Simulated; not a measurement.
## Field-gradient calculation of Na₂Al₂B₂O₇ (part 2 of 2)

Na₂Al₂B₂O₇ (26 atoms in the cell); DFT, PBE, plane waves, PAW, no spin polarisation; cutoff 420 eV, 6×6×2 k-mesh, Fermi–Dirac smearing of 0.02 eV. The structure derives from a Materials Project entry. Some settings of this run were made unusual or wrong on purpose.

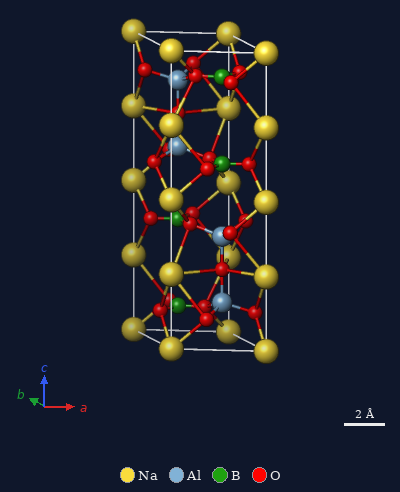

Fig. 1: The input geometry (ball-and-stick view of the cell of the calculation, seen slightly off an axis).

Output, continued
```
--- PAW observables at the nuclei: V_zz in 10²¹ V/m², potentials from the cell's mean, atoms counted from 1 ---
  atom   1  Na V_zz =    -0.094517   η = 0.0000   by run symmetry: allowed   C_q = -0.2377 MHz
            electrostatic potential = -975.695089 V   contact ρ = 5903.764191 e/Å³
  atom   2  Na V_zz =    -0.951116   η = 0.0000   by run symmetry: allowed   C_q = -2.3918 MHz
            electrostatic potential = -977.461801 V   contact ρ = 5904.151996 e/Å³
  atom   3  Na V_zz =    -0.951116   η = 0.0000   by run symmetry: allowed   C_q = -2.3918 MHz
            electrostatic potential = -977.461801 V   contact ρ = 5904.151996 e/Å³
  atom   4  Na V_zz =    -0.094517   η = 0.0000   by run symmetry: allowed   C_q = -0.2377 MHz
            electrostatic potential = -975.695089 V   contact ρ = 5903.764191 e/Å³
  atom   5  Al V_zz =    -0.359435   η = 0.0000   by run symmetry: allowed   C_q = -1.2741 MHz
            electrostatic potential = -1226.102893 V   contact ρ = 10079.997642 e/Å³
  atom   6  Al V_zz =    -0.359435   η = 0.0000   by run symmetry: allowed   C_q = -1.2741 MHz
            electrostatic potential = -1226.102893 V   contact ρ = 10079.997642 e/Å³
  atom   7  Al V_zz =    -0.359435   η = 0.0000   by run symmetry: allowed   C_q = -1.2741 MHz
            electrostatic potential = -1226.102893 V   contact ρ = 10079.997642 e/Å³
  atom   8  Al V_zz =    -0.359435   η = 0.0000   by run symmetry: allowed   C_q = -1.2741 MHz
            electrostatic potential = -1226.102893 V   contact ρ = 10079.997642 e/Å³
  atom   9  B  V_zz =    +2.497529   η = 0.0000   by run symmetry: allowed   C_q = +2.4512 MHz
            electrostatic potential = -320.061248 V   contact ρ = 486.462331 e/Å³
  atom  10  B  V_zz =    +2.497529   η = 0.0000   by run symmetry: allowed   C_q = +2.4512 MHz
            electrostatic potential = -320.061248 V   contact ρ = 486.462331 e/Å³
  atom  11  B  V_zz =    +2.497529   η = 0.0000   by run symmetry: allowed   C_q = +2.4512 MHz
            electrostatic potential = -320.061248 V   contact ρ = 486.462331 e/Å³
  atom  12  B  V_zz =    +2.497529   η = 0.0000   by run symmetry: allowed   C_q = +2.4512 MHz
            electrostatic potential = -320.061248 V   contact ρ = 486.462331 e/Å³
  atom  13  O  V_zz =    +6.776775   η = 0.6817   by run symmetry: allowed   C_q = -4.1916 MHz
            electrostatic potential = -619.044589 V   contact ρ = 2154.378883 e/Å³
  atom  14  O  V_zz =    +6.776775   η = 0.6817   by run symmetry: allowed   C_q = -4.1916 MHz
            electrostatic potential = -619.044589 V   contact ρ = 2154.378883 e/Å³
  atom  15  O  V_zz =    +6.776775   η = 0.6817   by run symmetry: allowed   C_q = -4.1916 MHz
            electrostatic potential = -619.044589 V   contact ρ = 2154.378883 e/Å³
  atom  16  O  V_zz =    +6.776775   η = 0.6817   by run symmetry: allowed   C_q = -4.1916 MHz
            electrostatic potential = -619.044589 V   contact ρ = 2154.378883 e/Å³
  atom  17  O  V_zz =    +6.776775   η = 0.6817   by run symmetry: allowed   C_q = -4.1916 MHz
            electrostatic potential = -619.044589 V   contact ρ = 2154.378883 e/Å³
  atom  18  O  V_zz =    +6.776775   η = 0.6817   by run symmetry: allowed   C_q = -4.1916 MHz
            electrostatic potential = -619.044589 V   contact ρ = 2154.378883 e/Å³
  atom  19  O  V_zz =    +6.776775   η = 0.6817   by run symmetry: allowed   C_q = -4.1916 MHz
            electrostatic potential = -619.044589 V   contact ρ = 2154.378883 e/Å³
  atom  20  O  V_zz =    +6.776775   η = 0.6817   by run symmetry: allowed   C_q = -4.1916 MHz
            electrostatic potential = -619.044589 V   contact ρ = 2154.378883 e/Å³
  atom  21  O  V_zz =    +6.776775   η = 0.6817   by run symmetry: allowed   C_q = -4.1916 MHz
            electrostatic potential = -619.044589 V   contact ρ = 2154.378883 e/Å³
  atom  22  O  V_zz =    +6.776775   η = 0.6817   by run symmetry: allowed   C_q = -4.1916 MHz
            electrostatic potential = -619.044589 V   contact ρ = 2154.378883 e/Å³
  atom  23  O  V_zz =    +6.776775   η = 0.6817   by run symmetry: allowed   C_q = -4.1916 MHz
            electrostatic potential = -619.044589 V   contact ρ = 2154.378883 e/Å³
  atom  24  O  V_zz =    +6.776775   η = 0.6817   by run symmetry: allowed   C_q = -4.1916 MHz
            electrostatic potential = -619.044589 V   contact ρ = 2154.378883 e/Å³
  atom  25  O  V_zz =    +3.529830   η = 0.0000   by run symmetry: allowed   C_q = -2.1833 MHz
            electrostatic potential = -619.604561 V   contact ρ = 2154.554909 e/Å³
  atom  26  O  V_zz =    +3.529830   η = 0.0000   by run symmetry: allowed   C_q = -2.1833 MHz
            electrostatic potential = -619.604561 V   contact ρ = 2154.554909 e/Å³
--- Band table (eV; the first three rows and the last of 14) ---
  k-point 0: bands = ["-47.4465", "-47.4465", "-45.8157", "-45.8157", "-19.3615", "-19.3615", "-19.3615", "-19.3615", "-19.3482", "-19.3481", "-17.7681", "-17.7681", "-17.7681", "-17.7681", "-17.7346", "-17.7342", "-15.9929", "-15.9558", "-15.8840", "-15.8450", "-14.2977", "-14.2977", "-14.2954", "-14.2954", "-14.2635", "-14.2635", "-14.2611", "-14.2611", "-13.4506", "-13.4478", "-4.1807", "-4.0756", "-3.9603", "-3.8500", "-2.3908", "-2.3908", "-2.3686", "-2.3686", "-2.3485", "-2.3485", "-2.3267", "-2.3267", "-1.8237", "-1.4403", "-1.4146", "-0.7012", "-0.1942", "0.2066", "0.9092", "0.9092", "0.9707", "0.9707", "1.3559", "1.3559", "1.3836", "1.3836", "1.4222", "1.5386", "1.5390", "1.6377", "1.6804", "1.6804", "1.7090", "1.7090", "1.8194", "1.8194", "1.9909", "1.9909", "2.3189", "2.3189", "2.4339", "2.4339", "6.8101", "7.5999", "8.4881", "9.2201", "9.5152", "10.1544", "10.3464", "10.5805", "10.6863", "12.0159", "12.2363", "12.2363", "12.2523", "12.2523", "13.0035", "13.6542", "13.6542", "13.7087", "13.7087", "13.8633", "14.0156", "14.3472", "14.3785", "14.3785", "14.8035", "14.8035"]
  k-point 1: bands = ["-47.4465", "-47.4465", "-45.8157", "-45.8157", "-19.3615", "-19.3615", "-19.3615", "-19.3615", "-19.3482", "-19.3482", "-17.7681", "-17.7681", "-17.7681", "-17.7681", "-17.7344", "-17.7344", "-15.9775", "-15.9775", "-15.8613", "-15.8613", "-14.2966", "-14.2966", "-14.2966", "-14.2966", "-14.2623", "-14.2623", "-14.2623", "-14.2623", "-13.4492", "-13.4492", "-4.1407", "-4.1407", "-3.8925", "-3.8925", "-2.3824", "-2.3824", "-2.3824", "-2.3824", "-2.3348", "-2.3348", "-2.3348", "-2.3348", "-1.7205", "-1.7205", "-1.0104", "-1.0104", "0.0465", "0.0465", "0.9381", "0.9381", "0.9381", "0.9381", "1.3716", "1.3716", "1.3716", "1.3716", "1.4595", "1.4595", "1.6099", "1.6099", "1.6903", "1.6903", "1.6903", "1.6903", "1.9011", "1.9011", "1.9011", "1.9011", "2.3851", "2.3851", "2.3851", "2.3851", "7.1024", "7.1024", "9.2701", "9.2701", "9.3389", "9.3389", "10.4427", "10.4427", "11.5527", "11.5527", "12.2442", "12.2442", "12.2442", "12.2442", "13.1969", "13.1969", "13.6793", "13.6793", "13.6793", "13.6793", "14.5538", "14.5538", "14.5538", "14.5538", "14.7502", "14.7502"]
  k-point 2: bands = ["-47.4465", "-47.4465", "-45.8157", "-45.8157", "-19.3625", "-19.3625", "-19.3617", "-19.3617", "-19.3480", "-19.3479", "-17.7714", "-17.7714", "-17.7687", "-17.7687", "-17.7311", "-17.7307", "-15.9241", "-15.8913", "-15.8318", "-15.7978", "-14.3847", "-14.3650", "-14.3533", "-14.3346", "-14.3085", "-14.3070", "-14.2820", "-14.2806", "-13.4324", "-13.4299", "-4.0799", "-3.9805", "-3.8683", "-3.7630", "-2.4561", "-2.4441", "-2.4221", "-2.4066", "-2.2278", "-2.2087", "-2.2007", "-2.1807", "-1.6981", "-1.3611", "-1.3168", "-0.7114", "-0.2422", "0.0691", "0.8454", "0.8670", "0.8691", "0.9033", "1.2003", "1.2636", "1.2645", "1.2881", "1.4252", "1.4541", "1.5012", "1.5226", "1.5618", "1.6278", "1.6311", "1.7681", "1.8665", "1.8715", "1.9070", "1.9696", "2.2275", "2.3184", "2.3653", "2.4160", "7.2134", "7.9392", "8.8054", "9.2906", "9.5810", "10.0620", "10.4845", "10.6594", "10.8356", "11.8062", "12.1647", "12.2437", "12.2814", "12.3816", "12.9447", "13.0550", "13.1043", "13.3036", "13.4864", "13.6342", "13.6840", "13.8459", "14.2022", "14.3620", "14.6045", "14.8674"]
  k-point 13: bands = ["-47.4464", "-47.4464", "-45.8157", "-45.8157", "-19.3652", "-19.3652", "-19.3629", "-19.3629", "-19.3471", "-19.3471", "-17.7765", "-17.7765", "-17.7764", "-17.7764", "-17.7194", "-17.7194", "-15.5939", "-15.5939", "-15.5907", "-15.5907", "-14.6984", "-14.6984", "-14.6194", "-14.6194", "-14.4157", "-14.4155", "-14.3614", "-14.3613", "-13.3804", "-13.3804", "-3.1918", "-3.1918", "-3.1460", "-3.1460", "-3.1266", "-3.1266", "-2.7920", "-2.7920", "-1.7534", "-1.7408", "-1.7009", "-1.6854", "-0.9874", "-0.9874", "-0.7663", "-0.7663", "-0.6149", "-0.6149", "-0.0911", "-0.0667", "0.1607", "0.2563", "0.8321", "0.9746", "1.0610", "1.0610", "1.2163", "1.2163", "1.2943", "1.2943", "1.4884", "1.5583", "1.5831", "1.5831", "1.8155", "1.8155", "2.3476", "2.3476", "2.3951", "2.3969", "2.3969", "2.4057", "9.4898", "9.4898", "9.9756", "9.9756", "10.0563", "10.0943", "10.0943", "10.1150", "10.8133", "10.8133", "11.3024", "11.3024", "11.7418", "11.8815", "12.3655", "12.3655", "12.5420", "12.7043", "12.7043", "12.8878", "13.4070", "13.4070", "13.8390", "13.8390", "14.7654", "14.7654"]
--- Löwdin populations: 26 sites ---
  site symbol       q [e]
     0     Na      8.1367
     1     Na      8.1769
     2     Na      8.1769
     3     Na      8.1367
     4     Al      1.7029
     5     Al      1.7029
     6     Al      1.7029
     7     Al      1.7029
     8      B      2.4417
     9      B      2.4417
    10      B      2.4417
    11      B      2.4417
    12      O      6.6661
    13      O      6.6661
    14      O      6.6661
    15      O      6.6661
    16      O      6.6661
    17      O      6.6661
    18      O      6.6661
    19      O      6.6661
    20      O      6.6661
    21      O      6.6661
    22      O      6.6661
    23      O      6.6661
    24      O      6.9282
    25      O      6.9282
  spilling = 0.006561 (of n_electrons = 144.000000)
```

File populations.tsv
```
# site	symbol	l	j	q
# orbitals = lowdin
# n_electrons = 144.000000
# spilling = 0.006561
0	Na	0_2S	-	1.980333
0	Na	0_3S	-	0.162016
0	Na	1_2P	-	5.994347
1	Na	0_2S	-	1.984524
1	Na	0_3S	-	0.196614
1	Na	1_2P	-	5.995805
2	Na	0_2S	-	1.984524
2	Na	0_3S	-	0.196614
2	Na	1_2P	-	5.995805
3	Na	0_2S	-	1.980333
3	Na	0_3S	-	0.162016
3	Na	1_2P	-	5.994347
4	Al	0_3S	-	0.515847
4	Al	1_3P	-	1.187017
5	Al	0_3S	-	0.515847
5	Al	1_3P	-	1.187017
6	Al	0_3S	-	0.515847
6	Al	1_3P	-	1.187017
7	Al	0_3S	-	0.515847
7	Al	1_3P	-	1.187017
8	B	0_2S	-	0.570582
8	B	1_2P	-	1.871152
9	B	0_2S	-	0.570582
9	B	1_2P	-	1.871152
10	B	0_2S	-	0.570582
10	B	1_2P	-	1.871152
11	B	0_2S	-	0.570582
11	B	1_2P	-	1.871152
12	O	0_2S	-	1.574859
12	O	1_2P	-	5.091236
13	O	0_2S	-	1.574859
13	O	1_2P	-	5.091236
14	O	0_2S	-	1.574859
14	O	1_2P	-	5.091236
15	O	0_2S	-	1.574859
15	O	1_2P	-	5.091236
16	O	0_2S	-	1.574859
16	O	1_2P	-	5.091236
17	O	0_2S	-	1.574859
17	O	1_2P	-	5.091236
18	O	0_2S	-	1.574859
18	O	1_2P	-	5.091236
19	O	0_2S	-	1.574859
19	O	1_2P	-	5.091236
20	O	0_2S	-	1.574859
20	O	1_2P	-	5.091236
21	O	0_2S	-	1.574859
21	O	1_2P	-	5.091236
22	O	0_2S	-	1.574859
22	O	1_2P	-	5.091236
23	O	0_2S	-	1.574859
23	O	1_2P	-	5.091236
24	O	0_2S	-	1.641160
24	O	1_2P	-	5.287039
25	O	0_2S	-	1.641160
25	O	1_2P	-	5.287039
```

Of two timed runs behind this (inputs of 26 atoms), the shorter took 59 s of wall time and the longer 69 s, on one thread of Arm Neoverse V1. Launch command: `dft run input.yaml --threads 1 --pin off --max-ram 2560MiB --backend cpu --events-out ev --progress --plain --runs-dir out`. The hosts were shared, and the program was a development build.
